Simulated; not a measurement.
HC₁₆O₃₂: several calculations on one system

**1. Relaxation**

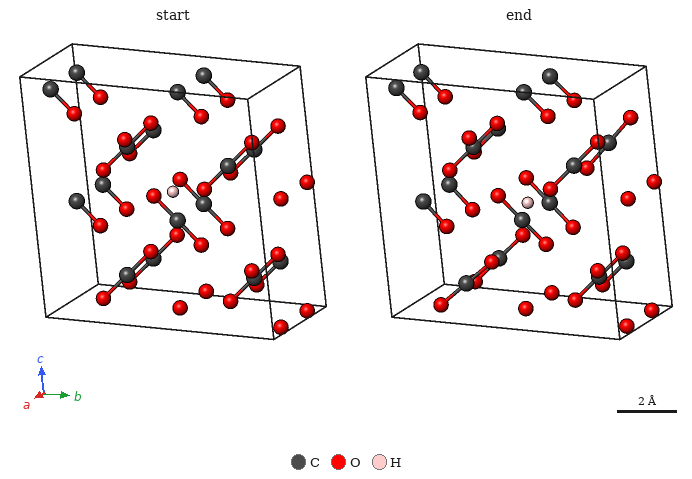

The structure of a defect cell of composition HC16O32 before (left) and after (right) a relaxation, at one scale.

The picture is a ball-and-stick view of the cell of the calculation (origin shifted), seen slightly off an axis.

Case: H interstitial, charge +0, atoms relaxed at the host's cell.

Method: DFT PBE+D3(BJ), scalar-relativistic, plane waves, PAW. Set-up: plane-wave cutoff 420 eV; k-point mesh 2 × 2 × 2; occupations gaussian; smearing width 0.01 eV; collinear spin; atoms relaxed in a fixed cell; force threshold 0.025 eV/Å; at most 45 steps.

### Summarise the run.

The H atom moves most: 0.54 Å along [1 2 −2]. By element the largest moves are H 0.54 Å, O 0.40 Å, C 0.38 Å. The cell doesn't change. Over 8 accepted moves (10 points after the start) the energy falls by 0.211 eV per cell of the calculation. Largest force component: 0.36 eV/Å at the start, 0.016 eV/Å at the end. 2 steps only repeated the SCF at the same geometry.

**2. Relaxation**

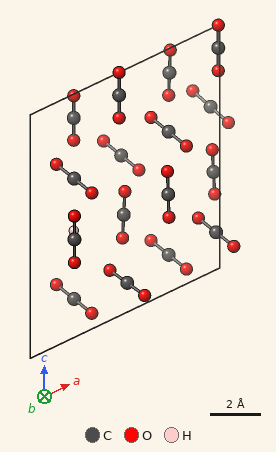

This is the input geometry for a relaxation of a defect cell of composition HC16O32 (cell charge +1). Style: ball-and-stick. Shown: the cell of the calculation (origin shifted), along the b axis.

Case: H interstitial, charge +1, atoms relaxed at the host's cell.

Computed with an electronic-structure code, DFT PBE+D3(BJ), scalar-relativistic, plane waves, PAW.

Settings: plane-wave cutoff 420 eV; k-point mesh 2 × 2 × 2; occupations gaussian; smearing width 0.01 eV; no spin polarisation; atoms relaxed in a fixed cell; force threshold 0.025 eV/Å; at most 45 steps.

```
C O H
1.0
     0.00000    0.00000    9.61797
     0.00000   -8.85338    4.80898
     8.85338    0.00000    4.80898
C O H
16 32 1
Direct
  0.49852 0.24954 0.25146
  0.97062 0.28313 0.27654
  0.24981 0.75107 0.24893
  0.74910 0.74386 0.25614
  0.24952 0.24517 0.75483
  0.74936 0.24952 0.75048
  0.53029 0.72346 0.71687
  0.99952 0.74854 0.75046
  0.25134 0.50302 0.99882
  0.74682 0.50118 0.99978
  0.98582 0.99656 0.00344
  0.51182 0.99665 0.00335
  0.01110 0.49696 0.50304
  0.48777 0.49690 0.50310
  0.24778 0.00022 0.49882
  0.75318 0.00118 0.49698
  0.59167 0.15679 0.15752
  0.06465 0.19741 0.17642
  0.34317 0.65777 0.15546
  0.84248 0.65048 0.16278
  0.34289 0.15174 0.66150
  0.84273 0.15601 0.65726
  0.62240 0.62321 0.63079
  0.09303 0.65452 0.65782
  0.40537 0.34218 0.34548
  0.87640 0.36921 0.37679
  0.15639 0.84454 0.34223
  0.65574 0.83722 0.34952
  0.15613 0.33850 0.84826
  0.65601 0.34274 0.84399
  0.43848 0.82358 0.80259
  0.90598 0.84248 0.84321
  0.25114 0.41185 0.09426
  0.74280 0.40998 0.09522
  0.97940 0.90327 0.09673
  0.51781 0.90333 0.09667
  0.01131 0.40361 0.59639
  0.48757 0.40355 0.59645
  0.24800 0.90478 0.59002
  0.75725 0.90574 0.58815
  0.24762 0.09555 0.40742
  0.74936 0.09652 0.40556
  0.01101 0.59034 0.40966
  0.48785 0.59027 0.40973
  0.99234 0.08979 0.91021
  0.50572 0.08989 0.91011
  0.25145 0.59444 0.90348
  0.75059 0.59258 0.90445
  0.24788 0.96420 0.03580
```

> What does the optimiser find from here?

The energy falls by 4.296 eV per cell of the calculation in 12 accepted moves (13 points after the start). The largest force component goes from 0.73 to 0.018 eV/Å. 1 step only repeated the SCF at the same geometry. The largest moves, 1.42 Å, are those of O35 and O36. O36 goes roughly along [−3 0 −1]. By element the largest moves are O 1.42 Å, C 0.67 Å, H 0.37 Å. The lattice vectors keep their values. Near-neighbour distances that change, for instance: O35–H49 2.693 → 1.185 Å, O36–H49 2.706 → 1.251 Å, C11–O35 1.170 → 1.200 Å, C11–O45 1.169 → 1.144 Å. New bonds form: O35–H49 (2.69 → 1.19 Å), O36–H49 (2.71 → 1.25 Å). Among the angles between lasting bonds that change: O19–C3–O27 179.9° → 177.0°.

The end point in the same view:

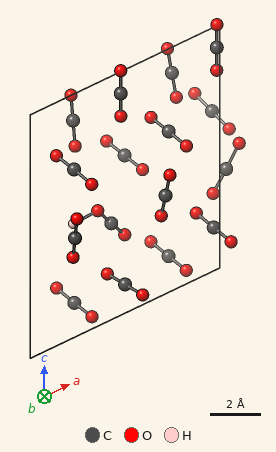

Limits of the set-up: the cell is charged, on a uniform background, and energies carry no finite-size correction.

**3. Defect**

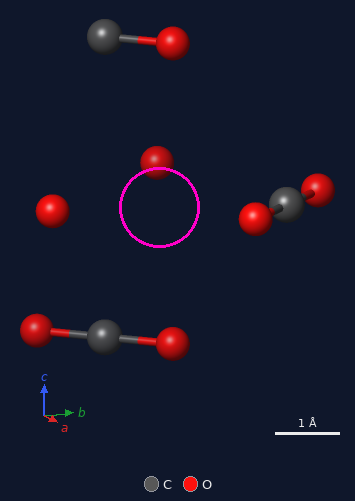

Perfect CO2. Style: ball-and-stick. Shown: the atoms within 3.3 Å of one point, slightly off an axis.

Theory: DFT PBE+D3(BJ), scalar-relativistic, plane waves, PAW. Set-up: plane-wave cutoff 420 eV; k-point mesh 2 × 2 × 2; occupations gaussian; smearing width 0.01 eV; no spin polarisation. The cell is small and the k-mesh coarse, so the numbers are rough. A uniform background neutralises the charged cell. The axes drawn are those of the host's conventional cell.

An extra hydrogen atom is put between the host's atoms (an interstitial) at the ringed place, in charge state +1. The supercell has 48 sites, and the atoms are relaxed at the host's cell.

Question: How do the neighbours respond?

Answer: The H atom starts with 5 O at 2.18 to 2.50 Å, 2 C at 2.20 to 2.36 Å around its place and ends with 2 O at 1.19 to 1.25 Å. Of the host's atoms, an oxygen atom moves furthest from its site, by 1.24 Å. The H atom itself moves 0.34 Å from where it was put.

The relaxed defect, seen from the same direction:

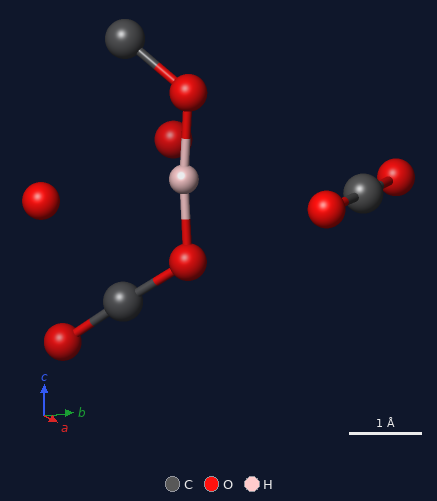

Wall-clock times, where recorded: PBE+D3(BJ) single point (48 atoms), 13 s on 4 threads of Arm Neoverse V1; PBE+D3(BJ) relaxation (2 runs, 49 atoms), 4.1 to 6.3 min each on 4 threads of Intel Xeon Platinum 8488C (Sapphire Rapids). Launch command: `dft run input.yaml --threads 4 --pin off --max-ram 6144MiB --backend cpu --events-out ev --progress --plain --runs-dir out`. The times give a sense of scale, and aren't a controlled comparison. The machines were shared with other jobs. The program was a development build.
